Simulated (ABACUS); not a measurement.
Electronic-structure run, with input and output: Mg$_{3}$Sb$_{2}$ (part 1 of 2)

System: Mg$_{3}$Sb$_{2}$ (P-3m1, 5 atoms in the cell).
Method: Kohn-Sham DFT of a periodic cell, LDA, PseudoDojo NC SR 0.4.1 LDA standard, no spin polarisation (ABACUS 3.10.1).

The structure derives from an entry of the Crystallography Open Database.

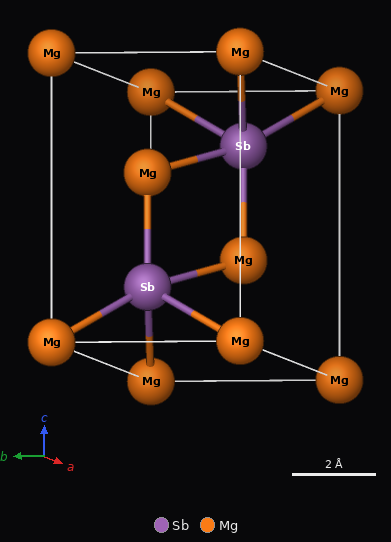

Figure 1. The input geometry (ball-and-stick view of the cell of the calculation, seen at an oblique angle). An atom can appear more than once, as a periodic image.

Results in brief:

```csv
quantity,value
outcome,converged
space group (tolerance 0.01 Å),P-3m1 (164)
electrons treated,60
free energy,−9778.7703 eV
Fermi energy,7.179 eV
gap on the k-point mesh,0.26 eV
pressure,−1.95 GPa
largest force (length of the vector),0.330 eV/Å
hardware,"4 threads of Intel Xeon (Granite Rapids), 96 GiB of memory available, shared host"
wall time,31 s (CPU time 2.1 min)
peak memory,1 GiB
```

Input:
```python
"""ABACUS run from a structure file: ASE reads it, the script writes STRU, KPT and INPUT."""
import re
import subprocess
from ase.io import read
from ase.units import Bohr

atoms = read("POSCAR")
atoms = atoms[(-atoms.numbers).argsort(kind="stable")]  # ABACUS lists atoms element by element
pseudo = {'Sb': 'Sb.upf', 'Mg': 'Mg.upf'}
orbital = {}
magmoms = None
kmesh = [6, 6, 3]
params = {
    'suffix': 'Mg3Sb2',
    'calculation': 'scf',
    'basis_type': 'pw',
    'pseudo_dir': './',
    'symmetry': 1,
    'dft_functional': 'pz',
    'ecutwfc': 84,
    'pseudo_rcut': 7,
    'nspin': 1,
    'nbands': 42,
    'ks_solver': 'dav',
    'smearing_method': 'fd',
    'smearing_sigma': 0.00367493,
    'scf_thr': 1e-08,
    'scf_nmax': 100,
    'mixing_type': 'broyden',
    'mixing_beta': 0.7,
    'cal_force': 1,
    'cal_stress': 1,
    'out_chg': 1,
    'kpar': 4,
}

symbols = atoms.get_chemical_symbols()
elements = list(dict.fromkeys(symbols))
lines = ["ATOMIC_SPECIES"] + [f"{e} {atoms.get_masses()[symbols.index(e)]:.4f} {pseudo[e]}" for e in elements]
if orbital:
    lines += ["", "NUMERICAL_ORBITAL"] + [orbital[e] for e in elements]
lines += ["", "LATTICE_CONSTANT", f"{1 / Bohr:.10f}", "", "LATTICE_VECTORS"]
lines += [" ".join(f"{x:.10f}" for x in v) for v in atoms.cell]
lines += ["", "ATOMIC_POSITIONS", "Direct"]
for e in elements:
    lines += ["", e, "0.0", str(symbols.count(e))]
    for i, p in enumerate(atoms.get_scaled_positions(wrap=False)):
        if symbols[i] == e:
            mag = "" if magmoms is None else " mag " + " ".join(str(x) for x in (magmoms[i] if isinstance(magmoms[i], list) else [magmoms[i]]))
            lines.append(" ".join(f"{x:.10f}" for x in p) + " 1 1 1" + mag)
open("STRU", "w").write("\n".join(lines) + "\n")
open("KPT", "w").write("K_POINTS\n0\nGamma\n%d %d %d 0 0 0\n" % tuple(kmesh))
open("INPUT", "w").write("INPUT_PARAMETERS\n" + "".join(f"{k:<20s}{v}\n" for k, v in params.items()))

done = subprocess.run(['mpirun', '-np', '4', 'abacus'])
if done.returncode:
    raise SystemExit(done.returncode)
log = open("OUT.Mg3Sb2/running_scf.log").read()
print("final energy (eV):", re.findall(r"FINAL_ETOT_IS (\S+)", log))
```

File POSCAR:
```
Mg3Sb2
1.0
    4.5820000000      0.0000000000      0.0000000000
   -2.2910000000      3.9681284001      0.0000000000
    0.0000000000      0.0000000000      7.2440000000
Sb Mg
2 3
Direct
    0.6666666667      0.3333333333      0.7650000000
    0.3333333333      0.6666666667      0.2350000000
    0.0000000000      0.0000000000      0.0000000000
    0.6666666667      0.3333333333      0.3700000000
    0.3333333333      0.6666666667      0.6300000000
```

File INPUT:
```
INPUT_PARAMETERS
suffix              Mg3Sb2
calculation         scf
basis_type          pw
pseudo_dir          ./
symmetry            1
dft_functional      pz
ecutwfc             84
pseudo_rcut         7
nspin               1
nbands              42
ks_solver           dav
smearing_method     fd
smearing_sigma      0.00367493
scf_thr             1e-08
scf_nmax            100
mixing_type         broyden
mixing_beta         0.7
cal_force           1
cal_stress          1
out_chg             1
kpar                4
```

File STRU:
```
ATOMIC_SPECIES
Sb 121.7600 Sb.upf
Mg 24.3050 Mg.upf

LATTICE_CONSTANT
1.8897261258

LATTICE_VECTORS
4.5820000000 0.0000000000 0.0000000000
-2.2910000000 3.9681284001 0.0000000000
0.0000000000 0.0000000000 7.2440000000

ATOMIC_POSITIONS
Direct

Sb
0.0
2
0.6666666667 0.3333333333 0.7650000000 1 1 1
0.3333333333 0.6666666667 0.2350000000 1 1 1

Mg
0.0
3
0.0000000000 0.0000000000 0.0000000000 1 1 1
0.6666666667 0.3333333333 0.3700000000 1 1 1
0.3333333333 0.6666666667 0.6300000000 1 1 1
```

File KPT:
```
K_POINTS
0
Gamma
6 6 3 0 0 0
```

Launch command:
```bash
OMP_NUM_THREADS=1 python run_abacus.py > log
```

What the program printed:
```
ABACUS v3.10.1

               Atomic-orbital Based Ab-initio Computation at UStc

 ------------------------------------------------------------------------------------

 READING GENERAL INFORMATION
                           global_out_dir = OUT.Mg3Sb2/
                           global_in_card = INPUT
                               pseudo_dir = ./
                              orbital_dir =
                                    DSIZE = 4
                                    GSIZE = 1

 READING UNITCELL INFORMATION
                                    ntype = 2
                  lattice constant (Bohr) = 1.88973
              lattice constant (Angstrom) = 1

 READING ATOM TYPE 1
                               atom label = Sb
                      L=0, number of zeta = 1
                      L=1, number of zeta = 1
                      L=2, number of zeta = 1
             number of atom for this type = 2

 READING ATOM TYPE 2
                               atom label = Mg
                      L=0, number of zeta = 1
                      L=1, number of zeta = 1
                      L=2, number of zeta = 1
             number of atom for this type = 3

                        TOTAL ATOM NUMBER = 5
DIRECT COORDINATES
    atom                   x                   y                   z     mag                  vx                  vy                  vz
taud_Sb1            0.6666666667        0.3333333333        0.7650000000  0.0000        0.0000000000        0.0000000000        0.0000000000
taud_Sb2            0.3333333333        0.6666666667        0.2350000000  0.0000        0.0000000000        0.0000000000        0.0000000000
taud_Mg1            0.0000000000        0.0000000000        0.0000000000  0.0000        0.0000000000        0.0000000000        0.0000000000
taud_Mg2            0.6666666667        0.3333333333        0.3700000000  0.0000        0.0000000000        0.0000000000        0.0000000000
taud_Mg3            0.3333333333        0.6666666667        0.6300000000  0.0000        0.0000000000        0.0000000000        0.0000000000

                          Volume (Bohr^3) = 888.824
                             Volume (A^3) = 131.71

 Lattice vectors: (Cartesian coordinate: in unit of a_0)
               +4.582                  +0                  +0
               -2.291            +3.96813                  +0
                   +0                  +0              +7.244
 Reciprocal vectors: (Cartesian coordinate: in unit of 2 pi/a_0)
            +0.218245           +0.126004                  -0
                   -0           +0.252008                  -0
                   +0                  -0           +0.138045
 The esolver type has been set to : ksdft_pw

                PAO radial cut off (Bohr) = 7

 Read in pseudopotential file is Sb.upf
                     pseudopotential type = NC
          exchange-correlation functional = SLAPWNOGXNOGC
                 nonlocal core correction = 1
                        valence electrons = 15
                                     lmax = 2
                           number of zeta = 3
                     number of projectors = 6
                           L of projector = 0
                           L of projector = 0
                           L of projector = 1
                           L of projector = 1
                           L of projector = 2
                           L of projector = 2
 XC functional updated to : pz
          exchange-correlation functional = PZ
                PAO radial cut off (Bohr) = 7

 Read in pseudopotential file is Mg.upf
                     pseudopotential type = NC
          exchange-correlation functional = SLAPWNOGXNOGC
                 nonlocal core correction = 0
                        valence electrons = 10
                                     lmax = 1
                           number of zeta = 3
                     number of projectors = 4
                           L of projector = 0
                           L of projector = 0
                           L of projector = 1
                           L of projector = 1
 XC functional updated to : pz
          exchange-correlation functional = PZ
     initial pseudo atomic orbital number = 33

 SETUP THE ELECTRONS NUMBER
            electron number of element Sb = 15
      total electron number of element Sb = 30
            electron number of element Mg = 10
      total electron number of element Mg = 30
            AUTOSET number of electrons:  = 60
                           occupied bands = 30
                                   NBANDS = 42
                                   NLOCAL = 45

%%%%%%%%%%%%%%%%%%%%%%%%%%%%%%%%%%%%%%%%%%%%%%%%%%%%%%%%%%%%%%%%%%%%%%%%%%%%%%%%%%%%%%%%%%%%%%%%%%%%%%%%%%
 Warning: the number of valence electrons in pseudopotential > 5 for Sb: [Kr] 4d10 5s2 5p3
 Warning: the number of valence electrons in pseudopotential > 2 for Mg: [Ne] 3s2
 Pseudopotentials with additional electrons can yield (more) accurate outcomes, but may be less efficient.
 If you're confident that your chosen pseudopotential is appropriate, you can safely ignore this warning.
%%%%%%%%%%%%%%%%%%%%%%%%%%%%%%%%%%%%%%%%%%%%%%%%%%%%%%%%%%%%%%%%%%%%%%%%%%%%%%%%%%%%%%%%%%%%%%%%%%%%%%%%%%

 SETUP THE PLANE WAVE BASIS
 energy cutoff for charge/potential (unit:Ry) = 336
            fft grid for charge/potential = [ 54, 54, 80 ]
                        fft grid division = [ 1, 1, 1 ]
        big fft grid for charge/potential = [ 54, 54, 80 ]
                                     nbxx = 233280
                                     nrxx = 233280

 SETUP PLANE WAVES FOR CHARGE/POTENTIAL
                    number of plane waves = 92497
                         number of sticks = 1735

 PARALLEL PW FOR CHARGE/POTENTIAL
     PROC   COLUMNS(POT)             PW
        1           1735          92497
 --------------- sum -------------------
        1           1735          92497
                            number of |g| = 4021
                                  max |g| = 30.3911
                                  min |g| = 0

----------- Double Check Mixing Parameters Begin ------------
mixing_type: broyden
mixing_beta: 0.7
mixing_gg0: 1
mixing_gg0_min: 0.1
mixing_ndim: 8
----------- Double Check Mixing Parameters End ------------

 LATTICE VECTORS: (CARTESIAN COORDINATE: IN UNIT OF A0)
               +4.582                  +0                  +0
               -2.291            +3.96813                  +0
                   +0                  +0              +7.244
                       right hand lattice = 1
                                   NORM_A = 4.582
                                   NORM_B = 4.582
                                   NORM_C = 7.244
                           ALPHA (DEGREE) = 90
                           BETA  (DEGREE) = 90
                           GAMMA (DEGREE) = 120

 The lattice vectors have been changed (STRU_SIMPLE.cif)

(for optimal symmetric configuration:)
                             BRAVAIS TYPE = 4
                     BRAVAIS LATTICE NAME = 04. Hexagonal cell
                                    ibrav = 4
                                    IBRAV = 4
                                  BRAVAIS = HEXAGONAL CELL
                       LATTICE CONSTANT A = 4.582
                                C/A RATIO = 1.58097
Original cell was already a primitive cell.
                        ROTATION MATRICES = 24
              PURE POINT GROUP OPERATIONS = 12
                   SPACE GROUP OPERATIONS = 12
                                       C2 = 3
                                       C3 = 2
                                       C4 = 0
                                       C6 = 0
                                       S1 = 3
                                       S3 = 0
                                       S4 = 0
                                       S6 = 2
                              POINT GROUP = D_3d
                                       C2 = 3
                                       C3 = 2
                                       C4 = 0
                                       C6 = 0
                                       S1 = 3
                                       S3 = 0
                                       S4 = 0
                                       S6 = 2
               POINT GROUP IN SPACE GROUP = D_3d

 SETUP K-POINTS
                                    nspin = 1
                   Input type of k points = Monkhorst-Pack(Gamma)
                                   nkstot = 108
                       right hand lattice = 1
(for reciprocal lattice: )
                             BRAVAIS TYPE = 4
                     BRAVAIS LATTICE NAME = 04. Hexagonal cell
                                    ibrav = 4
                       right hand lattice = 1
(for k-lattice: )
                             BRAVAIS TYPE = 4
                     BRAVAIS LATTICE NAME = 04. Hexagonal cell
                                    ibrav = 4
                       right hand lattice = 1
                        ROTATION MATRICES = 24
                               nkstot_ibz = 17
K-POINTS REDUCTION ACCORDING TO SYMMETRY
     IBZ    DIRECT_X    DIRECT_Y    DIRECT_Z  WEIGHT  ibz2bz
       1  0.00000000  0.00000000  0.00000000  0.0093       0
       2 -0.16666667  0.16666667  0.00000000  0.0556       1
       3 -0.33333333  0.33333333  0.00000000  0.0556       2
       4  0.50000000  0.50000000  0.00000000  0.0278       3
       5 -0.16666667  0.33333333  0.00000000  0.0556       7
       6  0.50000000  0.33333333  0.00000000  0.1111       8
       7  0.33333333  0.33333333  0.00000000  0.0185      14
       8  0.00000000  0.00000000  0.33333333  0.0185      36
       9 -0.16666667  0.16666667  0.33333333  0.0556      37
      10 -0.33333333  0.33333333  0.33333333  0.0556      38
      11  0.50000000  0.50000000  0.33333333  0.0556      39
      12  0.33333333 -0.33333333  0.33333333  0.0556      40
      13  0.16666667 -0.16666667  0.33333333  0.0556      41
      14 -0.16666667  0.33333333  0.33333333  0.1111      43
      15  0.50000000  0.33333333  0.33333333  0.1111      44
      16  0.33333333  0.50000000  0.33333333  0.1111      45
      17  0.33333333  0.33333333  0.33333333  0.0370      50

                               nkstot now = 17
[... K-POINTS DIRECT COORDINATES: 17 rows ...]

           k-point number in this process = 5
       minimum distributed K point number = 4
[... stars of the k points ...]

[... K-POINTS CARTESIAN COORDINATES: 5 rows ...]

[... K-POINTS DIRECT COORDINATES: 5 rows ...]

 SETUP PLANE WAVES FOR WAVE FUNCTIONS
     energy cutoff for wavefunc (unit:Ry) = 84
              fft grid for wave functions = [ 54, 54, 80 ]
                    number of plane waves = 14581
                         number of sticks = 511

 PARALLEL PW FOR WAVE FUNCTIONS
     PROC   COLUMNS(POT)             PW
        1            511          14581
 --------------- sum -------------------
        1            511          14581

 SETUP NONLOCAL PSEUDOPOTENTIALS IN PLANE WAVE BASIS
 Sb non-local projectors:
 projector 1 L=0
 projector 2 L=0
 projector 3 L=1
 projector 4 L=1
 projector 5 L=2
 projector 6 L=2
 Mg non-local projectors:
 projector 1 L=0
 projector 2 L=0
 projector 3 L=1
 projector 4 L=1
      TOTAL NUMBER OF NONLOCAL PROJECTORS = 60

 Init Non-Local PseudoPotential table :
 Init Non-Local-Pseudopotential done.

                                     npwx = 11572

 Make real space PAO into reciprocal space.
       max mesh points in Pseudopotential = 701
     dq(describe PAO in reciprocal space) = 0.01
                                    max q = 1104

 number of pseudo atomic orbitals for Sb is 3
WARNING: norm of atomic wavefunction # 2 of atomic type Sb is 0.999937, renormalized
WARNING: norm of atomic wavefunction # 3 of atomic type Sb is 0.997174, renormalized

 number of pseudo atomic orbitals for Mg is 3
WARNING: norm of atomic wavefunction # 3 of atomic type Mg is 0.994588, renormalized

 -------------------------------------------
 SELF-CONSISTENT
 -------------------------------------------
                                 init_chg = atomic

 PW ALGORITHM --------------- ION=   1  ELEC=   1--------------------------------

 Notice: Threshold on eigenvalues was too large.
 hsover_error=0.6 > DRHO=0.158613
 Origin diag ethr = 0.01
 New diag ethr = 0.000264356

 Density error is 0.161042711254
                          Error Threshold = 0.000264355573985
----------------------------------------------------------
     Energy           Rydberg                 eV
----------------------------------------------------------
 E_KohnSham     -718.7023228189      -9778.4467561731
 E_Harris       -719.5576236822      -9790.0837214173
 E_Fermi        0.5152274900         7.0100296302
----------------------------------------------------------

 PW ALGORITHM --------------- ION=   1  ELEC=   2--------------------------------

 Density error is 0.00540791864214
                          Error Threshold = 0.000268404518756
```
